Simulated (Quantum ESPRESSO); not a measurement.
# Se (Selenium) (P1) in Quantum ESPRESSO: convergence with smearing width

Aim: find how far smearing width must go before the results for Se (Selenium) settle, at PBEsol. This setting moves, with any that are tied to it; all else stays.

Program: Quantum ESPRESSO 7.5. These are calculated values, not measurements. Logs are shortened: lines on timing, memory, paths and dates and some standing lists are left out, and cuts for length are marked.

**1. The cell of the first run**

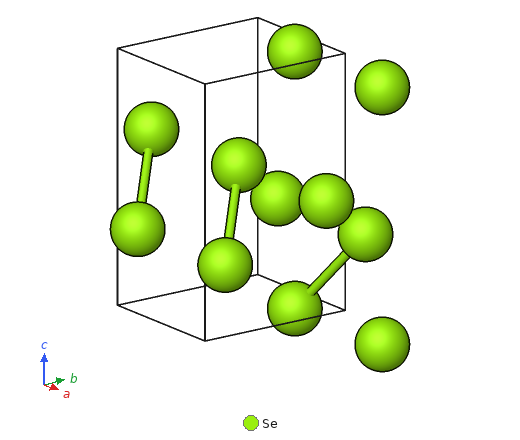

The structure, seen slightly off an axis (selenium green).

The cell isn't the ideal one: atoms moved at random, drawn with an rms of 0.05 Å.

**2. With smearing width 0.5 eV**

File pw.in:

```
&CONTROL
  calculation = 'scf'
  prefix = 'pwscf'
  outdir = './tmp'
  pseudo_dir = './pseudo'
  tprnfor = .true.
  tstress = .true.
  disk_io = 'nowf'
/
&SYSTEM
  ibrav = 0
  nat = 3
  ntyp = 1
  ecutwfc = 104
  nbnd = 48
  occupations = 'smearing'
  smearing = 'fd'
  degauss = 0.03674932
/
&ELECTRONS
  conv_thr = 6d-10
  electron_maxstep = 120
  mixing_beta = 0.5
/
ATOMIC_SPECIES
Se    78.9710 Se.upf
CELL_PARAMETERS angstrom
   4.3662000000    0.0000000000    0.0000000000
  -2.1831000000    3.7812401180    0.0000000000
   0.0000000000    0.0000000000    4.9536000000
ATOMIC_POSITIONS crystal
Se     0.7789440000    0.7780360000    0.0026320000
Se     0.0091810000    0.2360590000    0.6578350000
Se     0.2278140000    0.0017800000    0.3273810000
K_POINTS automatic
3 3 2 0 0 0
```

Potentials or basis: PseudoDojo 0.4 SR PBEsol stringent.

Started as:

```bash
OMP_NUM_THREADS=1 pw.x -in pw.in > pw.out
```

It took 80 s on 1 thread of Arm Neoverse V1, shared host; peak memory 0.19 GiB.

Results:

| Property | Result |
| --- | --- |
| Free energy | -27600.0221 eV |
| Pressure | 1.4 GPa |
| Largest force | 0.766 eV/Å |
| Band gap on the k mesh | 1.12 eV, indirect (least direct gap 1.16 eV) |

**3. With smearing width 0.3 eV**

pw.in: that of step 2 with these lines changed.

```diff
@@ -17,3 +17,3 @@
   smearing = 'fd'
-  degauss = 0.03674932
+  degauss = 0.02204959
 /
```

Potentials or basis: PseudoDojo 0.4 SR PBEsol stringent.

Started as:

```bash
OMP_NUM_THREADS=1 pw.x -in pw.in > pw.out
```

It took 79 s on 1 thread of Arm Neoverse V1, shared host; peak memory 0.19 GiB.

What came out:

- Free energy: -27599.7676 eV
- Pressure: 0.5 GPa
- Largest force: 0.626 eV/Å
- Band gap on the k mesh: 1.11 eV, indirect (least direct gap 1.14 eV)

**4. With smearing width 0.2 eV**

pw.in: that of step 3 with these lines changed.

```diff
@@ -17,3 +17,3 @@
   smearing = 'fd'
-  degauss = 0.02204959
+  degauss = 0.01469973
 /
```

Started as:

```bash
OMP_NUM_THREADS=1 pw.x -in pw.in > pw.out
```

Wall time 80 s (1 thread of Arm Neoverse V1, shared host); peak memory 0.19 GiB.

What came out:

| Property | Result |
| --- | --- |
| Free energy | -27599.7236 eV |
| Pressure | 0.4 GPa |
| Largest force | 0.629 eV/Å |
| Band gap on the k mesh | 1.11 eV, indirect (least direct gap 1.13 eV) |

**5. With smearing width 0.136 eV**

pw.in: that of step 4 with these lines changed.

```diff
@@ -17,3 +17,3 @@
   smearing = 'fd'
-  degauss = 0.01469973
+  degauss = 0.00999582
 /
```

Started as:

```bash
OMP_NUM_THREADS=1 pw.x -in pw.in > pw.out
```

Run time: 79 s. Hardware: 1 thread of Arm Neoverse V1, shared host; peak memory 0.19 GiB.

Results:

| Quantity | Value |
| --- | --- |
| Free energy | -27599.7145 eV |
| Pressure | 0.3 GPa |
| Largest force | 0.638 eV/Å |
| Band gap on the k mesh | 1.10 eV, indirect (least direct gap 1.13 eV) |

**6. With smearing width 0.1 eV**

pw.in: that of step 5 with these lines changed.

```diff
@@ -17,3 +17,3 @@
   smearing = 'fd'
-  degauss = 0.00999582
+  degauss = 0.00734986
 /
```

Potentials or basis: PseudoDojo 0.4 SR PBEsol stringent.

Started as:

```bash
OMP_NUM_THREADS=1 pw.x -in pw.in > pw.out
```

Run time: 80 s. Hardware: 1 thread of Arm Neoverse V1, shared host; peak memory 0.19 GiB.

The run converged. Its results:

```yaml
Free_energy: -27599.7131 eV
Pressure: 0.3 GPa
Largest_force: 0.641 eV/Å
Band_gap_on_the_k_mesh: 1.10 eV, indirect (least direct gap 1.13 eV)
```

**7. With smearing width 0.05 eV**

pw.in: that of step 6 with these lines changed.

```diff
@@ -17,3 +17,3 @@
   smearing = 'fd'
-  degauss = 0.00734986
+  degauss = 0.00367493
 /
```

Started as:

```bash
OMP_NUM_THREADS=1 pw.x -in pw.in > pw.out
```

Run time: 80 s. Hardware: 1 thread of Arm Neoverse V1, shared host; peak memory 0.19 GiB.

The run converged. Its results:

| Property | Result |
| --- | --- |
| Free energy | -27599.7128 eV |
| Pressure | 0.3 GPa |
| Largest force | 0.642 eV/Å |
| Band gap on the k mesh | 1.10 eV, indirect (least direct gap 1.13 eV) |

**8. With smearing width 0.025 eV**

pw.in: that of step 7 with these lines changed.

```diff
@@ -17,3 +17,3 @@
   smearing = 'fd'
-  degauss = 0.00367493
+  degauss = 0.00183747
 /
```

Started as:

```bash
OMP_NUM_THREADS=1 pw.x -in pw.in > pw.out
```

It took 79 s on 1 thread of Arm Neoverse V1, shared host; peak memory 0.19 GiB.

It converged, with:

* Free energy: -27599.7128 eV
* Pressure: 0.3 GPa
* Largest force: 0.642 eV/Å
* Band gap on the k mesh: 1.10 eV, indirect (least direct gap 1.13 eV)

**9. With smearing width 0.01 eV**

pw.in: that of step 8 with these lines changed.

```diff
@@ -17,3 +17,3 @@
   smearing = 'fd'
-  degauss = 0.00183747
+  degauss = 0.00073499
 /
```

Potentials or basis: PseudoDojo 0.4 SR PBEsol stringent.

Started as:

```bash
OMP_NUM_THREADS=1 pw.x -in pw.in > pw.out
```

pw.out:

```text
This program is part of the open-source Quantum ESPRESSO suite
     for quantum simulation of materials; please cite
         "P. Giannozzi et al., J. Phys.:Condens. Matter 21 395502 (2009);
         "P. Giannozzi et al., J. Phys.:Condens. Matter 29 465901 (2017);
         "P. Giannozzi et al., J. Chem. Phys. 152 154105 (2020);
     in publications or presentations arising from this work. More details at

     G-vector sticks info
     --------------------
     sticks:   dense  smooth     PW     G-vecs:    dense   smooth      PW
     Sum        1945    1945    559                79225    79225   11811

     Using Slab Decomposition

     bravais-lattice index     =            0
     lattice parameter (alat)  =       8.2509  a.u.
     unit-cell volume          =     551.8937 (a.u.)^3
     number of atoms/cell      =            3
     number of atomic types    =            1
     number of electrons       =        72.00
     number of Kohn-Sham states=           48
     kinetic-energy cutoff     =     104.0000  Ry
     charge density cutoff     =     416.0000  Ry
     scf convergence threshold =      6.0E-10
     mixing beta               =       0.5000
     number of iterations used =            8  plain     mixing
     Exchange-correlation= PBESOL
                           (   1   4  10   8   0   0   0)

     celldm(1)=   8.250922  celldm(2)=   0.000000  celldm(3)=   0.000000
     celldm(4)=   0.000000  celldm(5)=   0.000000  celldm(6)=   0.000000

     crystal axes: (cart. coord. in units of alat)
               a(1) = (   1.000000   0.000000   0.000000 )
               a(2) = (  -0.500000   0.866025   0.000000 )
               a(3) = (   0.000000   0.000000   1.134533 )

     reciprocal axes: (cart. coord. in units 2 pi/alat)
               b(1) = (  1.000000  0.577350 -0.000000 )
               b(2) = (  0.000000  1.154701  0.000000 )
               b(3) = (  0.000000 -0.000000  0.881420 )

     PseudoPot. # 1 for Se read from file:
     Se.upf
     Pseudo is Norm-conserving + core correction, Zval = 24.0
     Generated using ONCVPSP code by D. R. Hamann
     Using radial grid of 1198 points,  6 beta functions with:
                l(1) =   0
                l(2) =   0
                l(3) =   1
                l(4) =   1
                l(5) =   2
                l(6) =   2

     atomic species   valence    mass     pseudopotential
     Se               24.00    78.97100     Se( 1.00)

     No symmetry found

   Cartesian axes

     site n.     atom                  positions (alat units)
         1        Se     tau(   1) = (   0.3899260   0.6737989   0.0029861  )
         2        Se     tau(   2) = (  -0.1088485   0.2044331   0.7463358  )
         3        Se     tau(   3) = (   0.2269240   0.0015415   0.3714247  )

     number of k points=    10  Fermi-Dirac smearing, width (Ry)=  0.0007
                       cart. coord. in units 2pi/alat
        k(    1) = (   0.0000000   0.0000000   0.0000000), wk =   0.1111111
        k(    2) = (   0.0000000   0.0000000  -0.4407098), wk =   0.1111111
        k(    3) = (   0.0000000   0.3849002   0.0000000), wk =   0.2222222
        k(    4) = (   0.0000000   0.3849002  -0.4407098), wk =   0.2222222
        k(    5) = (   0.3333333   0.5773503   0.0000000), wk =   0.2222222
        k(    6) = (   0.3333333   0.5773503  -0.4407098), wk =   0.2222222
        k(    7) = (  -0.3333333   0.1924501   0.0000000), wk =   0.2222222
        k(    8) = (   0.3333333   0.1924501   0.0000000), wk =   0.2222222
        k(    9) = (  -0.3333333   0.1924501  -0.4407098), wk =   0.2222222
        k(   10) = (   0.3333333   0.1924501  -0.4407098), wk =   0.2222222

     Dense  grid:    79225 G-vectors     FFT dimensions: (  54,  54,  64)

     Check: negative core charge=   -0.000028

     Initial potential from superposition of free atoms

     starting charge      71.9998, renormalised to      72.0000
     Starting wfcs are   39 randomized atomic wfcs +    9 random wfcs

     Self-consistent Calculation

     iteration #  1     ecut=   104.00 Ry     beta= 0.50
     Davidson diagonalization with overlap
     ethr =  1.00E-02,  avg # of iterations =  6.3

     Threshold (ethr) on eigenvalues was too large:
     Diagonalizing with lowered threshold

     Davidson diagonalization with overlap
     ethr =  4.01E-05,  avg # of iterations =  4.6

     total energy              =   -2028.54093614 Ry
     estimated scf accuracy    <       0.02825465 Ry
[... 50 lines left out ...]
     iteration #  9     ecut=   104.00 Ry     beta= 0.50
     Davidson diagonalization with overlap
     ethr =  3.11E-12,  avg # of iterations =  2.0

     End of self-consistent calculation

          k = 0.0000 0.0000 0.0000 (  9961 PWs)   bands (ev):

  -200.2135-200.1326-200.0951-139.9957-139.9441-139.9158-139.8787-139.8694
  -139.8352-139.7230-139.6325-139.5904 -40.4470 -40.4283 -40.3611 -40.3484
   -40.3144 -40.2932 -40.2188 -40.1710 -40.1305 -40.1186 -40.0887 -40.0864
   -40.0475 -40.0275 -39.9840  -7.9212  -3.9202  -3.6728   4.0205   4.0804
     4.2181   5.8328   5.9431   7.5277   9.5965   9.8400  10.1005  13.9256
    14.2311  14.4026  16.2755  16.5000  16.5729  16.6347  18.9499  19.0198
[... 39 lines left out ...]
  -200.2135-200.1326-200.0951-139.9957-139.9441-139.9158-139.8787-139.8694
  -139.8352-139.7230-139.6325-139.5904 -40.4502 -40.4275 -40.3538 -40.3444
   -40.3123 -40.3048 -40.2188 -40.1710 -40.1303 -40.1177 -40.0884 -40.0867
   -40.0475 -40.0278 -39.9839  -6.5195  -6.1454  -2.7429   2.1919   2.9154
     2.9587   6.9641   7.6639   7.7664   8.8934  10.4680  10.7241  14.4706
    15.8090  16.4167  16.4848  18.0544  18.0958  20.2011  21.2153  21.3045

          k =-0.3333 0.1925 0.0000 (  9883 PWs)   bands (ev):

  -200.2135-200.1326-200.0951-139.9957-139.9441-139.9158-139.8787-139.8694
  -139.8352-139.7230-139.6325-139.5904 -40.4468 -40.4282 -40.3610 -40.3484
   -40.3143 -40.2932 -40.2188 -40.1710 -40.1305 -40.1189 -40.0886 -40.0865
   -40.0475 -40.0276 -39.9839  -7.5702  -4.1579  -3.7629   2.8648   3.3690
     4.3063   5.6249   6.2018   7.0313   9.7023  10.0871  11.2521  13.3792
    14.4732  16.3884  17.3786  17.5033  18.7838  19.4524  20.1736  20.9405

          k = 0.3333 0.1925 0.0000 (  9883 PWs)   bands (ev):

  -200.2135-200.1326-200.0951-139.9957-139.9441-139.9158-139.8787-139.8694
  -139.8352-139.7230-139.6325-139.5904 -40.4468 -40.4282 -40.3610 -40.3483
   -40.3144 -40.2933 -40.2188 -40.1710 -40.1305 -40.1190 -40.0886 -40.0865
   -40.0475 -40.0274 -39.9840  -7.5701  -4.0968  -3.8307   2.8538   3.3819
     4.2815   5.6578   6.2554   7.0315   9.6637  10.0146  11.3384  13.3233
    14.4168  16.3823  17.4371  17.5143  18.8384  19.4683  20.1279  20.9369

          k =-0.3333 0.1925-0.4407 (  9878 PWs)   bands (ev):

  -200.2135-200.1326-200.0951-139.9957-139.9441-139.9158-139.8787-139.8694
  -139.8352-139.7230-139.6325-139.5904 -40.4502 -40.4276 -40.3539 -40.3445
   -40.3123 -40.3048 -40.2188 -40.1711 -40.1303 -40.1175 -40.0884 -40.0866
   -40.0475 -40.0278 -39.9840  -6.6718  -6.2993  -2.3928   2.3214   3.6546
     3.8376   6.0904   6.5904   7.3292   9.5581  10.2801  10.7870  14.1431
    15.1442  15.9125  16.7139  17.6531  18.8024  19.3949  20.2027  20.5462

          k = 0.3333 0.1925-0.4407 (  9878 PWs)   bands (ev):

  -200.2135-200.1326-200.0951-139.9957-139.9441-139.9158-139.8787-139.8694
  -139.8352-139.7230-139.6325-139.5904 -40.4502 -40.4276 -40.3538 -40.3444
   -40.3124 -40.3049 -40.2187 -40.1711 -40.1303 -40.1175 -40.0884 -40.0867
   -40.0475 -40.0276 -39.9841  -6.6404  -6.3347  -2.3912   2.3309   3.6736
     3.8375   6.0772   6.5501   7.3135   9.6040  10.2119  10.8864  14.1342
    15.1249  15.9313  16.6897  17.6735  18.8096  19.3485  20.2054  20.5355

     the Fermi energy is     8.6424 ev

!    total energy              =   -2028.54147652 Ry
     estimated scf accuracy    <          9.0E-11 Ry
     smearing contrib. (-TS)   =      -0.00000000 Ry
     internal energy E=F+TS    =   -2028.54147652 Ry

     The total energy is F=E-TS. E is the sum of the following terms:
     one-electron contribution =   -1906.84939413 Ry
     hartree contribution      =     874.01991713 Ry
     xc contribution           =    -171.16541119 Ry
     ewald contribution        =    -824.54658834 Ry

     convergence has been achieved in   9 iterations

     Forces acting on atoms (cartesian axes, Ry/au):

     atom    1 type  1   force =    -0.01244022   -0.00981226   -0.01930564
     atom    2 type  1   force =    -0.00894102    0.00641870    0.01276760
     atom    3 type  1   force =     0.02138125    0.00339356    0.00653804

     Total force =     0.037674     Total SCF correction =     0.000067

     Computing stress (Cartesian axis) and pressure

          total   stress  (Ry/bohr**3)                   (kbar)     P=        3.27
   0.00003409   0.00001661   0.00003394            5.01        2.44        4.99
   0.00001661  -0.00004983   0.00009215            2.44       -7.33       13.56
   0.00003394   0.00009215   0.00008251            4.99       13.56       12.14

=------------------------------------------------------------------------------=
   JOB DONE.
=------------------------------------------------------------------------------=
```

It took 80 s on 1 thread of Arm Neoverse V1, shared host; peak memory 0.19 GiB.

What came out:

* Free energy: -27599.7128 eV
* Pressure: 0.3 GPa
* Largest force: 0.642 eV/Å
* Band gap on the k mesh: 1.10 eV, indirect (least direct gap 1.13 eV)

**10. The series at a glance**

```tsv
smearing width	energy less the tightest run, at zero smearing (meV/atom)	pressure (GPa)	largest force (eV/Å)	gap on the mesh (eV)	SCF cycles	CPU time (s)	peak memory (GiB)
0.5 eV	56.95	1.44	0.766	1.125	9	80	0.19
0.3 eV	15.44	0.54	0.626	1.112	9	79	0.19
0.2 eV	4.28	0.37	0.629	1.107	9	80	0.19
0.136 eV	0.96	0.34	0.638	1.104	9	79	0.19
0.1 eV	0.20	0.33	0.641	1.104	9	80	0.19
0.05 eV	0.00	0.33	0.642	1.103	9	80	0.19
0.025 eV	0.00	0.33	0.642	1.103	9	79	0.19
0.01 eV	0.00	0.33	0.642	1.103	9	79	0.19
```

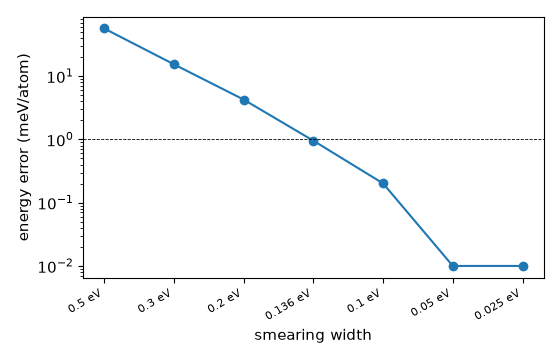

Size of the energy error against the tightest run, which is left out; errors under 0.01 meV/atom are drawn at 0.01, and the dashed line marks 1 meV/atom.

Against the tightest run, the energy stays within 1 meV/atom from 0.136 eV on; the pressure stays within 0.1 GPa from 0.2 eV on; the largest force stays within 0.005 eV/Å from 0.136 eV on; the gap on the mesh stays within 0.01 eV from 0.3 eV on. The tightest run that finished is the yardstick and may itself not be fully converged.

Caveats: all runs use coarse meshes; an odd mesh through Γ misses points on the zone boundary, where band edges often lie.
